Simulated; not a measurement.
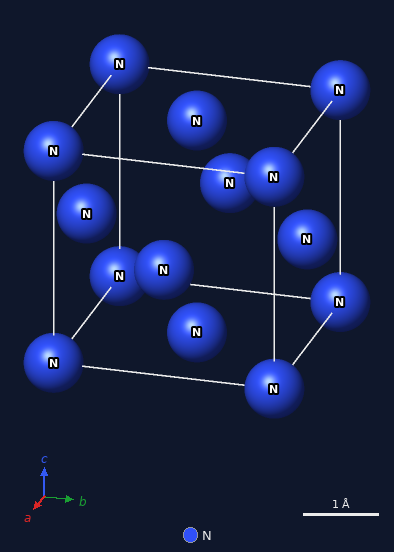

The starting point is a symmetric starting cell of N. The picture is a ball-and-stick view of the conventional cell (4 times the calculation's cell), seen from a free direction. Lengths and directions refer to the drawn axes.

Method: DFT PBE, scalar-relativistic, plane waves, PAW. (plane-wave cutoff 420 eV; k-point mesh 21 × 21 × 20; occupations gaussian; smearing width 0.1 eV; no spin polarisation)

Now this is done to it. The cell is strained by +12.9 % along [1 1 −1] and −5.1 % across it (volume +1.6 %), the atoms keeping their fractional coordinates. No relaxation follows. The starting cell wasn't computed here and needn't be at equilibrium, so the pressure needn't be due to the change alone.

Input file:
```yaml
crystal:
  lattice:
    - [0.0, 1.4739428474, 1.4739428474]
    - [1.4739428474, 0.0, 1.4739428474]
    - [1.6603998806, 1.6603998806, -0.1864570332]
  atoms:
    - { symbol: "N", position: [0.0, 0.0, 0.0] }
basis:
  ecutwfc: 420
kpoints:
  mp_grid: { grid: [21, 21, 20] }
hamiltonian:
  xc: pbe
scf:
  occupations: { method: gaussian, width: 0.1 }
output:
  forces: true
  stress: true
  eigenvalues: true
  populations: true
```

Run as
```bash
dft run input.yaml --threads 1 --pin off --max-ram 1331MiB --backend cpu --events-out ev --progress --plain --runs-dir out
```

Q: What is the effect?

A: The space group (tolerance 0.01 Å) goes from Fm-3m (No. 225) to R-3m (No. 166). The pressure is 0.0 GPa (not all of it need come from the change, since the unchanged cell can be under pressure at this level too). The principal stresses (compression positive) are 11.8 GPa along [1 1 −1] and −5.9 GPa across it. All forces vanish by symmetry.

Drawn alike, the variant:

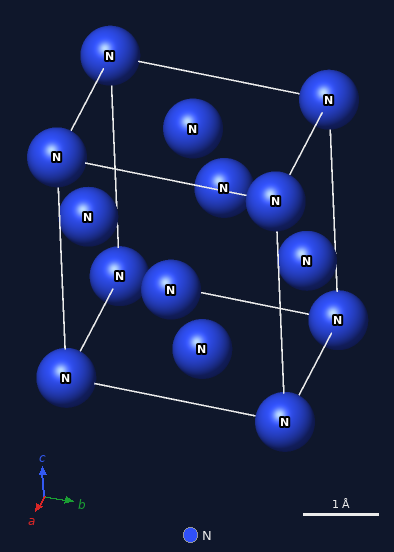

Time and hardware: the PBE single point behind this took 28 s on one thread (processor not recorded). The program was a development build.
